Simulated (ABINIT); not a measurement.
# TiSi (P1) in ABINIT: single point with PBEsol

Aim: the single point of TiSi with PBEsol.

Program: ABINIT 10.8.3 (patched build). These are calculated values, not measurements. Logs are shortened: lines on timing, memory, paths and dates and some standing lists are left out, and cuts for length are marked. The log counts tension as positive stress, the text compression.

## 1. The cell of the first run

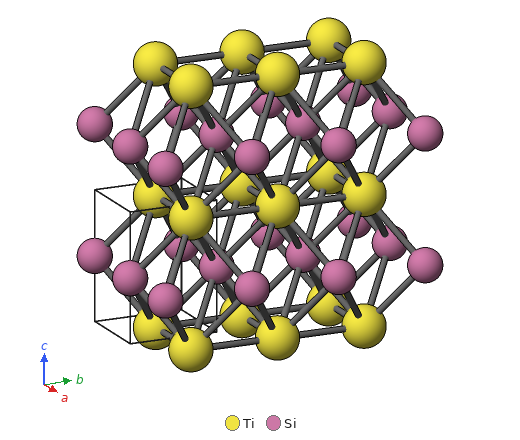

The structure, seen slightly off an axis (titanium yellow, silicon pink).

The cell comes from a database or a generator and needn't be the stable form of this composition.

## 2. Single point, PBEsol (atoms moved at random)

run.abi reads:

```
# Pseudopotentials
pp_dirpath "./"
pseudos "Ti.GGA_PBE-dft.xml, Si.GGA_PBE-dft.xml"

# Structure
acell 3*1.0
rprim
     3.4320790136    -4.0017293949     0.0000000000
     3.4320790136     4.0017293949     0.0000000000
     0.0000000000     0.0000000000     7.1883934562
ntypat 2
znucl 22 14
natom 2
typat 1 2
xred
     0.5050540000     0.4934470000    -0.0035060000
     0.0087870000    -0.0053760000     0.4993420000
chkprim 0
chksymtnons 0
tolsym 1.0e-6

# Plane-wave basis
ecut 380.959407 eV
pawecutdg 28.0
pawxcdev 0
pawovlp 30

# k points
kptopt 1
ngkpt 8 8 5
nshiftk 1
shiftk 0.0 0.0 0.0

# Exchange and correlation
ixc -116133

# Bands and occupations
nband 12
occopt 3
tsmear 0.05 eV

# SCF cycle
nstep 100
tolvrs 1.0e-9

# Output
iomode 3
prtwf 0
prteig 0
prtebands 0
prtden 1
prtvha 1
prtvclmb 1
prtpot 1
```

Potentials or basis: unnamed-code PAW PBE default generated set, frozen core.

Launch:

```
> abinit run.abi > log 2>&1
```

run.abo:

```text
[... set-up lines left out ...]
 ETOT  1  -62.110117477829    -6.211E+01 1.983E+00 9.029E-01
 ETOT  2  -62.618707758010    -5.086E-01 1.682E-01 2.566E-01
 ETOT  3  -62.617932605438     7.752E-04 6.683E-02 5.240E-02
 ETOT  4  -62.617865943945     6.666E-05 2.071E-02 2.242E-02
 ETOT  5  -62.617749777355     1.162E-04 6.080E-03 2.797E-04
 ETOT  6  -62.617751034111    -1.257E-06 6.573E-03 1.413E-05
 ETOT  7  -62.617750970281     6.383E-08 2.463E-03 1.135E-06
 ETOT  8  -62.617750967921     2.360E-09 4.354E-03 2.166E-08
 ETOT  9  -62.617750967912     8.946E-12 3.191E-03 3.969E-09
 ETOT 10  -62.617750967894     1.734E-11 4.121E-03 3.814E-11

 At SCF step   10       nres2   =  3.81E-11 < tolvrs=  1.00E-09 =>converged.

 Cartesian components of stress tensor (hartree/bohr^3)
  sigma(1 1)=  1.15115597E-04  sigma(3 2)=  1.91901788E-07
  sigma(2 2)=  1.72729189E-04  sigma(3 1)= -4.81746348E-07
  sigma(3 3)=  1.43642638E-04  sigma(2 1)= -6.94219300E-08

--- !ResultsGS
iteration_state: {dtset: 1, }
comment   : Summary of ground state results
lattice_vectors:
- [  3.4320790,  -4.0017294,   0.0000000, ]
- [  3.4320790,   4.0017294,   0.0000000, ]
- [  0.0000000,   0.0000000,   7.1883935, ]
lattice_lengths: [   5.27191,    5.27191,    7.18839, ]
lattice_angles: [ 90.000,  90.000,  98.764, ] # degrees, (23, 13, 12)
lattice_volume:   1.9745441E+02
convergence: {deltae:  1.734E-11, res2:  3.814E-11, residm:  4.121E-03, diffor: null, }
etotal    :  -6.26177510E+01
entropy   :   0.00000000E+00
fermie    :   3.10816978E-01
cartesian_stress_tensor: # hartree/bohr^3
- [  1.15115597E-04,  -6.94219300E-08,  -4.81746348E-07, ]
- [ -6.94219300E-08,   1.72729189E-04,   1.91901788E-07, ]
- [ -4.81746348E-07,   1.91901788E-07,   1.43642638E-04, ]
pressure_GPa:  -4.2316E+00
xred      :
- [  5.0505E-01,   4.9345E-01,  -3.5060E-03, Ti]
- [  8.7870E-03,  -5.3760E-03,   4.9934E-01, Si]
cartesian_forces: # hartree/bohr
- [  1.03909137E-03,  -9.70884758E-05,   1.61118201E-03, ]
- [ -1.03909137E-03,   9.70884758E-05,  -1.61118201E-03, ]
force_length_stats: {min:   1.91964698E-03, max:   1.91964698E-03, mean:   1.91964698E-03, }
...

 Integrated electronic density in atomic spheres:
 ------------------------------------------------
 Atom  Sphere_radius  Integrated_density
    1        2.63806         11.14238882
    2        2.63806          3.53256882

================================================================================

 ----iterations are completed or convergence reached----

 Mean square residual over all n,k,spin=   66.034E-07; max=  41.208E-04
 reduced coordinates (array xred) for    2 atoms
       0.505054000000      0.493447000000     -0.003506000000
       0.008787000000     -0.005376000000      0.499342000000
 rms dE/dt=  7.3002E-03; max dE/dt=  1.1541E-02; dE/dt below (all hartree)
    1      -0.003951880846     -0.003181403604     -0.011622459700
    2       0.003957650138      0.003174040151      0.011541160717

 cartesian coordinates (angstrom) at end:
    1      1.81345554796327    -0.02457926175111    -0.01333659259504
    2      0.00619498315385    -0.02999190869139     1.89946401015201

 cartesian forces (hartree/bohr) at end:
    1      0.00103909137020    -0.00009708847576     0.00161118200877
    2     -0.00103909137020     0.00009708847576    -0.00161118200877
 frms,max,avg= 1.1083087E-03 1.6111820E-03   1.161E-07  8.204E-07  5.655E-06 h/b

 cartesian forces (eV/Angstrom) at end:
    1      0.05343222658871    -0.00499249015508     0.08285031002756
    2     -0.05343222658871     0.00499249015508    -0.08285031002756
 frms,max,avg= 5.6991525E-02 8.2850310E-02   5.971E-06  4.219E-05  2.908E-04 e/A
 length scales=  1.000000000000  1.000000000000  1.000000000000 bohr
              =  0.529177210544  0.529177210544  0.529177210544 angstroms
 Fermi (or HOMO) energy (hartree) =   0.31082   Average Vxc (hartree)=  -0.42654
 Eigenvalues (hartree) for nkpt= 162  k points:
 kpt#   1, nband= 12, wtk=  0.00313, kpt=  0.0000  0.0000  0.0000 (reduced coord)
  -1.76339   -0.90038   -0.88479   -0.88175   -0.11942    0.22170    0.25006    0.26913
   0.37215    0.39593    0.41697    0.50136
      occupation numbers for kpt#   1
   2.00000    2.00000    2.00000    2.00000    2.00000    2.00000    2.00000    2.00000
   0.00000    0.00000    0.00000    0.00000
 prteigrs : prtvol=0 or 1, do not print more k-points.

--- !EnergyTerms
iteration_state     : {dtset: 1, }
comment             : Components of total free energy in Hartree
kinetic             :  1.16296193234309E+01
hartree             :  1.51387418975736E+01
xc                  : -5.64159510458899E+00
Ewald energy        : -4.50371315564932E+01
psp_core            :  2.83247715185435E+00
local_psp           : -3.80281795526030E+01
PAW spherical_terms : -3.51121938720178E+00
internal            : -6.26172872280281E+01
'-kT*entropy'       : -4.59766949714336E-04
total_energy        : -6.26177469949778E+01
total_energy_eV     : -1.70391569933346E+03
...

--- !EnergyTermsDC
iteration_state     : {dtset: 1, }
comment             : '"Double-counting" decomposition of free energy'
band_energy         : -7.56255080646818E+00
Ewald energy        : -4.50371315564932E+01
psp_core            :  2.83247715185435E+00
xc_dc               : -1.44900477330831E+01
PAW spherical_terms :  1.63996174324540E+00
internal            : -6.26172912009447E+01
'-kT*entropy'       : -4.59766949714336E-04
total_energy_dc     : -6.26177509678944E+01
total_energy_dc_eV  : -1.70391580744202E+03
...

--- !EnergyTermsWithPAWCore
iteration_state     : {dtset: 1, }
comment             : 'Components of total free energy, including PAW core contributions'
Total energy        : -1.13729700554457E+03
Total energy DC     : -1.13729700951749E+03
Total energy (eV)   : -3.09474280942709E+04
Total energy DC (eV): -3.09474282023795E+04
...

 Cartesian components of stress tensor (hartree/bohr^3)
  sigma(1 1)=  1.15115597E-04  sigma(3 2)=  1.91901788E-07
  sigma(2 2)=  1.72729189E-04  sigma(3 1)= -4.81746348E-07
  sigma(3 3)=  1.43642638E-04  sigma(2 1)= -6.94219300E-08

-Cartesian components of stress tensor (GPa)         [Pressure= -4.2316E+00 GPa]
- sigma(1 1)=  3.38681779E+00  sigma(3 2)=  5.64594553E-03
- sigma(2 2)=  5.08186820E+00  sigma(3 1)= -1.41734669E-02
- sigma(3 3)=  4.22611231E+00  sigma(2 1)= -2.04246370E-03

== END DATASET(S) ==============================================================
================================================================================

 -outvars: echo values of variables after computation  --------
            acell      1.0000000000E+00  1.0000000000E+00  1.0000000000E+00 Bohr
           etotal     -6.2617750968E+01
            fcart      1.0390913702E-03 -9.7088475760E-05  1.6111820088E-03
                      -1.0390913702E-03  9.7088475760E-05 -1.6111820088E-03
            rprim      3.4320790136E+00 -4.0017293949E+00  0.0000000000E+00
                       3.4320790136E+00  4.0017293949E+00  0.0000000000E+00
                       0.0000000000E+00  0.0000000000E+00  7.1883934562E+00
           strten      1.1511559697E-04  1.7272918924E-04  1.4364263775E-04
                       1.9190178816E-07 -4.8174634818E-07 -6.9421930029E-08
           xangst      1.8134555480E+00 -2.4579261751E-02 -1.3336592595E-02
                       6.1949831539E-03 -2.9991908691E-02  1.8994640102E+00
             xred      5.0505400000E-01  4.9344700000E-01 -3.5060000000E-03
                       8.7870000000E-03 -5.3760000000E-03  4.9934200000E-01
 Calculation completed.
```

Run time: 53 s. Hardware: 1 thread of Arm Neoverse V2, shared host; peak memory 0.27 GiB.

Results:

- Free energy: -1703.9158 eV
- Pressure: -4.2 GPa
- Largest force: 0.099 eV/Å
- Band gap on the k mesh: none (metal or under the smearing width)

Forces on the atoms (eV/Å):
```
Ti   0.053 -0.005  0.083
Si  -0.053  0.005 -0.083
```

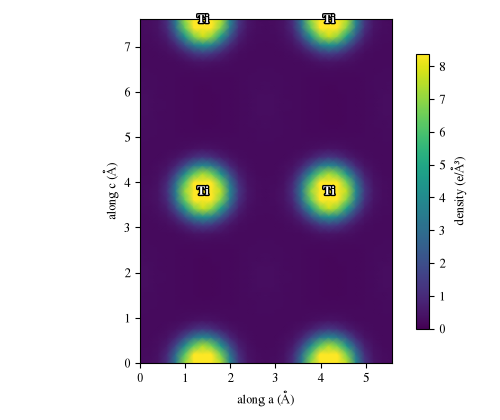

Electron density as the program wrote it (valence pseudo-density with compensation charges) in the ac plane at y = 0.493 (fractional), which holds Ti.

Caveat: the PAW data sets were made with another functional, which shifts forces and pressure a little; the atomic spheres overlap.
